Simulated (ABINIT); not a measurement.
**Run report: LaMg3, positron calculation (part 2 of 2)**

Continued. System: LaMg3 (Fm-3m, 4 atoms in the cell). Method: Kohn-Sham DFT of a periodic cell, PBE, JTH PAW PBE v2.0, no spin polarisation (ABINIT 10.8.3); cutoff 408.17 eV, 4×4×4 k-mesh, Gaussian smearing of 0.2 eV. The structure derives from an entry of the Crystallography Open Database.

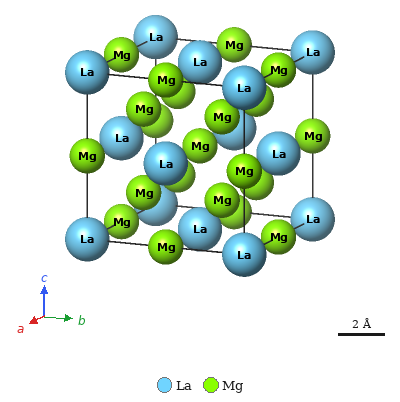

The structure as given in the input (spheres-only view of the cell 4 times as large as that of the calculation, set on its symmetry axes, seen slightly off an axis).

**The program's output, continued**
```
 cartesian forces (eV/Angstrom) at end:
    1      0.00000000000000     0.00000000000000    -0.00000000000000
    2      0.00000000000000    -0.00000000000000    -0.00000000000000
    3     -0.00000000000000     0.00000000000000     0.00000000000000
    4      0.00000000000000     0.00000000000000    -0.00000000000000
 frms,max,avg= 3.9013768E-28 8.2506441E-28   0.000E+00  0.000E+00  0.000E+00 e/A
 length scales=  1.889726125908  1.889726125908  1.889726125908 bohr
              =  1.000000000000  1.000000000000  1.000000000000 angstroms
 Fermi (or HOMO) energy (hartree) =   0.15138   Average Vxc (hartree)=  -0.32706
 Eigenvalues (hartree) for nkpt=   8  k points:
 kpt#   1, nband= 28, wtk=  0.01563, kpt=  0.0000  0.0000  0.0000 (reduced coord)
  -2.62492   -2.62479   -2.62479   -1.40290   -1.40290   -1.40290   -1.40277   -1.40277
  -1.40277   -1.40256   -1.40256   -1.40256   -1.05646   -0.45848   -0.45848   -0.45848
  -0.05695    0.12400    0.12400    0.12400    0.18272    0.18272    0.18633    0.19779
   0.19779    0.19779    0.22125    0.22125
      occupation numbers for kpt#   1
   2.00000    2.00000    2.00000    2.00000    2.00000    2.00000    2.00000    2.00000
   2.00000    2.00000    2.00000    2.00000    2.00000    2.00000    2.00000    2.00000
   2.00000    2.00000    2.00000    2.00000    0.00000    0.00000    0.00000    0.00000
   0.00000    0.00000    0.00000    0.00000
 prteigrs : prtvol=0 or 1, do not print more k-points.

--- !EnergyTerms
iteration_state     : {dtset: 1, }
comment             : Components of total free energy in Hartree
kinetic             :  2.01810043476889E+01
hartree             :  5.02515777161589E+01
xc                  : -1.40495080184384E+01
Ewald energy        : -1.08107413919645E+02
psp_core            :  5.68136776914608E+00
local_psp           : -1.50560243924377E+02
PAW spherical_terms : -2.61423642724818E+01
internal            : -2.22745580301949E+02
'-kT*entropy'       : -1.04230394339359E-03
total_energy        : -2.22746622605892E+02
total_energy_eV     : -6.06124438271670E+03
...

--- !EnergyTermsDC
iteration_state     : {dtset: 1, }
comment             : '"Double-counting" decomposition of free energy'
band_energy         : -4.51623188597761E+01
Ewald energy        : -1.08107413919645E+02
psp_core            :  5.68136776914608E+00
xc_dc               : -5.12253575020006E+01
PAW spherical_terms : -2.39318563795178E+01
internal            : -2.22745578891794E+02
'-kT*entropy'       : -1.04230394339359E-03
total_energy_dc     : -2.22746621195737E+02
total_energy_dc_eV  : -6.06124434434443E+03
...

--- !EnergyTermsWithPAWCore
iteration_state     : {dtset: 1, }
comment             : 'Components of total free energy, including PAW core contributions'
Total energy        : -9.09448187798002E+03
Total energy DC     : -9.09448187656986E+03
Total energy (eV)   : -2.47473459088789E+05
Total energy DC (eV): -2.47473459050417E+05
...

 Cartesian components of stress tensor (hartree/bohr^3)
  sigma(1 1)=  5.45504204E-06  sigma(3 2)=  0.00000000E+00
  sigma(2 2)=  5.45504204E-06  sigma(3 1)=  0.00000000E+00
  sigma(3 3)=  5.45504204E-06  sigma(2 1)=  0.00000000E+00

-Cartesian components of stress tensor (GPa)         [Pressure= -1.6049E-01 GPa]
- sigma(1 1)=  1.60492878E-01  sigma(3 2)=  0.00000000E+00
- sigma(2 2)=  1.60492878E-01  sigma(3 1)=  0.00000000E+00
- sigma(3 3)=  1.60492878E-01  sigma(2 1)=  0.00000000E+00

================================================================================
== DATASET  2 ==================================================================

--- !DatasetInfo
iteration_state: {dtset: 2, }
dimensions: {natom: 4, nkpt: 1, mband: 1, nsppol: 1, nspinor: 1, nspden: 1, mpw: 995, }
cutoff_energies: {ecut:  15.0, pawecutdg:  30.0, }
electrons: {nelect:   1.00000000E+00, charge:   0.00000000E+00, occopt:   2.00000000E+00, tsmear:   1.00000000E-02, }
meta: {optdriver: 0, ionmov: 0, optcell: 0, iscf: 17, paral_kgb: 0, }
...

 mkfilename : getden/=0, take file _DEN from output of DATASET   1.

 Exchange-correlation functional for the present dataset will be:
  GGA: Perdew-Burke-Ernzerhof functional - ixc=11
  J.P.Perdew, K.Burke, M.Ernzerhof, PRL 77, 3865 (1996)

 Real(R)+Recip(G) space primitive vectors, cartesian coordinates (Bohr,Bohr^-1):
 R(1)=  0.0000000  7.0798589  7.0798589  G(1)= -0.0706229  0.0706229  0.0706229
 R(2)=  7.0798589  0.0000000  7.0798589  G(2)=  0.0706229 -0.0706229  0.0706229
 R(3)=  7.0798589  7.0798589  0.0000000  G(3)=  0.0706229  0.0706229 -0.0706229
 Unit cell volume ucvol=  7.0974740E+02 bohr^3
 Angles (23,13,12)=  6.00000000E+01  6.00000000E+01  6.00000000E+01 degrees

 Coarse grid specifications (used for wave-functions):

 getcut: wavevector=  0.0000  0.0000  0.0000  ngfft=  36  36  36
         ecut(hartree)=     15.000   => boxcut(ratio)=   2.06230

 Fine grid specifications (used for densities):

 getcut: wavevector=  0.0000  0.0000  0.0000  ngfft=  50  50  50
         ecut(hartree)=     30.000   => boxcut(ratio)=   2.02618

--- Pseudopotential description ------------------------------------------------
- pspini: atom type   1  psp file is ./La.GGA_PBE-JTH.xml
 Pseudopotential format is: paw10
 basis_size (lnmax)=  8 (lmn_size= 32), orbitals=   0   0   1   1   2   2   3   3
 Spheres core radius: rc_sph= 2.51647158
 Shapefunction is SIN type: shapef(r)=[sin(pi*r/rshp)/(pi*r/rshp)]**2
 Radius for shape functions =  1.95079210
 Compensation charge density is not taken into account in XC energy/potential

- pspini: atom type   2  psp file is ./Mg.GGA_PBE-JTH.xml
 Pseudopotential format is: paw10
 basis_size (lnmax)=  4 (lmn_size=  8), orbitals=   0   0   1   1
 Spheres core radius: rc_sph= 1.90157919
 Shapefunction is SIN type: shapef(r)=[sin(pi*r/rshp)/(pi*r/rshp)]**2
 Radius for shape functions =  1.70710089
 Compensation charge density is not taken into account in XC energy/potential

--------------------------------------------------------------------------------

================================================================================

--- !BeginCycle
iteration_state: {dtset: 2, }
solver: {iscf: 17, nstep: 80, nline: 10, wfoptalg: 10, }
tolerances: {toldfe: 1.00E-07, }
...

     iter   Etot(hartree)      deltaE(h)  residm     nres2
 ETOT  1  -222.86483319802    -2.229E+02 9.805E-01 6.240E-02
 ETOT  2  -223.12485160409    -2.600E-01 2.399E-02 1.215E-02
 ETOT  3  -223.12594721902    -1.096E-03 2.560E-05 5.241E-03
 ETOT  4  -223.12595910203    -1.188E-05 7.468E-09 3.619E-04
 ETOT  5  -223.12594769648     1.141E-05 6.020E-12 1.997E-04
 ETOT  6  -223.12594747466     2.218E-07 1.268E-13 3.846E-06
 ETOT  7  -223.12594748399    -9.332E-09 9.828E-16 1.415E-07
 ETOT  8  -223.12594747466     9.332E-09 4.128E-17 5.648E-09

 At SCF step    8, etot is converged :
  for the second time, diff in etot=  9.332E-09 < toldfe=  1.000E-07

--- !ResultsGS
iteration_state: {dtset: 2, }
comment   : Summary of ground state results
lattice_vectors:
- [  0.0000000,   7.0798589,   7.0798589, ]
- [  7.0798589,   0.0000000,   7.0798589, ]
- [  7.0798589,   7.0798589,   0.0000000, ]
lattice_lengths: [  10.01243,   10.01243,   10.01243, ]
lattice_angles: [ 60.000,  60.000,  60.000, ] # degrees, (23, 13, 12)
lattice_volume:   7.0974740E+02
convergence: {deltae:  9.332E-09, res2:  5.648E-09, residm:  4.128E-17, diffor:  0.000E+00, }
etotal    :  -2.23125947E+02
entropy   :   0.00000000E+00
fermie    :  -3.79326279E-01
cartesian_stress_tensor: null
pressure_GPa: null
xred      :
- [  0.0000E+00,   0.0000E+00,   0.0000E+00, La]
- [  7.5000E-01,   7.5000E-01,   7.5000E-01, Mg]
- [  2.5000E-01,   2.5000E-01,   2.5000E-01, Mg]
- [  5.0000E-01,   5.0000E-01,   5.0000E-01, Mg]
cartesian_forces: null
force_length_stats: {min: null, max: null, mean: null, }
...

 Integrated electronic density in atomic spheres:
 ------------------------------------------------
 Atom  Sphere_radius  Integrated_density
    1        2.51647          0.02262443
    2        1.90158          0.01709309
    3        1.90158          0.01709309
    4        1.90158          0.01985001

--------------------------------------------------------------------------------
 Results for electron-positron annihilation:

 # Zero-positron density limit of Arponen and Pajanne fitted by Sterne & Kaiser
   Ref.: P.A. Sterne and J.H. Kaiser, Phys. Rev. B 43, 13892 (1991)
 # Enhancement factor of Sterne & Kaiser
   Ref.: P.A. Sterne and J.H. Kaiser, Phys. Rev. B 43, 13892 (1991)

 Positron lifetime                         (ps)   =  2.18320850E+02
 Positron lifetime with IPM for core elec. (ps)   =  2.18595074E+02
 Annihilation rate                         (ns-1) =  4.58041457E+00
 Annihilation rate with IPM for core elec. (ns-1) =  4.57466851E+00

 Annihilation rate core/valence decomposition:
   Core    contribution to ann.rate          (ns-1) =  2.59684209E-02
   Valence contribution to ann.rate          (ns-1) =  4.55444615E+00
   Core    contribution to ann.rate with IPM (ns-1) =  1.78458219E-02
   Valence contribution to ann.rate with IPM (ns-1) =  4.55682269E+00

 Annihilation rate PAW decomposition:
   Plane-wave contribution to ann.rate          (ns-1) =  4.46562925E+00
   Plane-wave valence contribution to ann.rate  (ns-1) =  4.45222289E+00
   On-site core contribution to ann.rate        (ns-1) =  1.25620616E-02
   On-site valence contribution to ann.rate     (ns-1) =  1.02223260E-01
   Plane-wave contribution to ann.rate with IPM (ns-1) =  4.46138108E+00
   Plane-wave core contrb. to ann.rate with IPM (ns-1) =  6.78521014E-03

      (*) IPM=Independent particle Model

================================================================================

 ----iterations are completed or convergence reached----

 Mean square residual over all n,k,spin=   41.282E-18; max=  41.282E-18
 reduced coordinates (array xred) for    4 atoms
       0.000000000000      0.000000000000      0.000000000000
       0.750000000000      0.750000000000      0.750000000000
       0.250000000000      0.250000000000      0.250000000000
       0.500000000000      0.500000000000      0.500000000000
 rms dE/dt=  0.0000E+00; max dE/dt=  0.0000E+00; dE/dt below (all hartree)
    1       0.000000000000      0.000000000000      0.000000000000
    2       0.000000000000      0.000000000000      0.000000000000
    3       0.000000000000      0.000000000000      0.000000000000
    4       0.000000000000      0.000000000000      0.000000000000

 cartesian coordinates (angstrom) at end:
    1      0.00000000000000     0.00000000000000     0.00000000000000
    2      5.61975000000000     5.61975000000000     5.61975000000000
    3      1.87325000000000     1.87325000000000     1.87325000000000
    4      3.74650000000000     3.74650000000000     3.74650000000000
 length scales=  1.889726125908  1.889726125908  1.889726125908 bohr
              =  1.000000000000  1.000000000000  1.000000000000 angstroms
 Fermi (or HOMO) energy (hartree) =  -0.37933   Average Vxc (hartree)=  -0.31035
 Eigenvalues (hartree) for nkpt=   1  k points:
 kpt#   1, nband=  1, wtk=  1.00000, kpt=  0.0000  0.0000  0.0000 (reduced coord)
  -0.37933

--- !EnergyTerms
iteration_state     : {dtset: 2, }
comment             : Components of total free energy in Hartree
kinetic             :  4.28078570483929E-02
local_psp           : -4.05078689585233E-01
PAW spherical_terms :  7.91786856137390E-03
positronic          : -3.54352963975453E-01
electronic          : -2.22746621195737E+02
electron_positron_interaction: -2.49360150534181E-02
total_energy        : -2.23125910174766E+02
total_energy_eV     : -6.07156532325162E+03
...

--- !EnergyTermsDC
iteration_state     : {dtset: 2, }
comment             : '"Double-counting" decomposition of free energy'
band_energy         : -3.79326278924284E-01
PAW spherical_terms :  0.00000000000000E+00
electron_positron_dc:  2.49360150534193E-02
positronic          : -3.54390263870864E-01
electronic          : -2.22746621195737E+02
electron_positron_interaction: -2.49360150534181E-02
total_energy_dc     : -2.23125947474662E+02
total_energy_dc_eV  : -6.07156633823348E+03
...

== END DATASET(S) ==============================================================
================================================================================

 -outvars: echo values of variables after computation  --------
            acell      1.8897261259E+00  1.8897261259E+00  1.8897261259E+00 Bohr
           etotal1    -2.2274662120E+02
           etotal2    -2.2312594747E+02
            fcart1     5.9425734359E-31  1.7827720308E-30 -2.9712867180E-30
                       1.4856433590E-29 -5.3483160923E-30 -5.3483160923E-30
                      -1.6044948277E-29  1.7827720308E-30  1.1290889528E-29
                       5.9425734359E-31  1.7827720308E-30 -2.9712867180E-30
            fcart2     9.9999999999E+99  9.9999999999E+99  9.9999999999E+99
                       9.9999999999E+99  9.9999999999E+99  9.9999999999E+99
                       9.9999999999E+99  9.9999999999E+99  9.9999999999E+99
                       9.9999999999E+99  9.9999999999E+99  9.9999999999E+99
            rprim      0.0000000000E+00  3.7465000000E+00  3.7465000000E+00
                       3.7465000000E+00  0.0000000000E+00  3.7465000000E+00
                       3.7465000000E+00  3.7465000000E+00  0.0000000000E+00
           strten1     5.4550420354E-06  5.4550420354E-06  5.4550420354E-06
                       0.0000000000E+00  0.0000000000E+00  0.0000000000E+00
           strten2     9.9999999999E+99  9.9999999999E+99  9.9999999999E+99
                       9.9999999999E+99  9.9999999999E+99  9.9999999999E+99
           xangst      0.0000000000E+00  0.0000000000E+00  0.0000000000E+00
                       5.6197500000E+00  5.6197500000E+00  5.6197500000E+00
                       1.8732500000E+00  1.8732500000E+00  1.8732500000E+00
                       3.7465000000E+00  3.7465000000E+00  3.7465000000E+00
             xred      0.0000000000E+00  0.0000000000E+00  0.0000000000E+00
                       7.5000000000E-01  7.5000000000E-01  7.5000000000E-01
                       2.5000000000E-01  2.5000000000E-01  2.5000000000E-01
                       5.0000000000E-01  5.0000000000E-01  5.0000000000E-01
 Calculation completed.
```

The run was set up as follows.

**Input file**
```
# Datasets
ndtset 2

# Pseudopotentials
pp_dirpath "./"
pseudos "La.GGA_PBE-JTH.xml, Mg.GGA_PBE-JTH.xml"

# Structure
acell 3*1.0 Angstrom
rprim
     0.0000000000     3.7465000000     3.7465000000
     3.7465000000     0.0000000000     3.7465000000
     3.7465000000     3.7465000000     0.0000000000
ntypat 2
znucl 57 12
natom 4
typat 1 2 2 2
xred
            0.0            0.0            0.0
            3/4            3/4            3/4
            1/4            1/4            1/4
            1/2            1/2            1/2

# Plane-wave basis
ecut 408.170794 eV
pawecutdg 30.0

# Exchange and correlation
ixc 11

# SCF cycle
nstep 80

# Output
iomode 3
prteig 0
prtebands 0
prtwf 0

# Dataset 1: electrons
kptopt1 1
ngkpt1 4 4 4
nshiftk1 1
shiftk1 0.0 0.0 0.0
nband1 28
occopt1 7
tsmear1 0.2 eV
tolvrs1 1.0e-10
prtden1 1

# Dataset 2: positron in the electrons' density
positron2 1
ixcpositron2 11
getden2 1
kptopt2 0
nkpt2 1
kpt2 0.0 0.0 0.0
nband2 1
occopt2 2
occ2 1.0
posocc2 1.0
toldfe2 1.0e-7
nline2 10
nnsclo2 2
optforces2 0
optstress2 0
prtden2 0
```

Launched with:
```bash
abinit run.abi > log 2>&1
```

**Results in brief**

| quantity | value |
| --- | --- |
| outcome | converged |
| space group (tolerance 0.01 Å) | Fm-3m (225) |
| electrons treated | 41 |
| free energy | −6061.2443 eV |
| positron lifetime (one of the program's estimates) | 218.3 ps |
| Fermi energy of the self-consistent step | 4.119 eV |
| gap on the k-point mesh | none (metallic) |
| pressure | −0.16 GPa |
| largest force (length of the vector) | under 0.001 eV/Å |
| hardware | 1 thread of Arm Neoverse V1, 24 GiB of memory available, shared host |
| wall time | 23 s |
| peak memory | 0.12 GiB |

**Remarks**

Points of doubt noted for this run: cutoff too low for stress; PAW basis incomplete for positron.
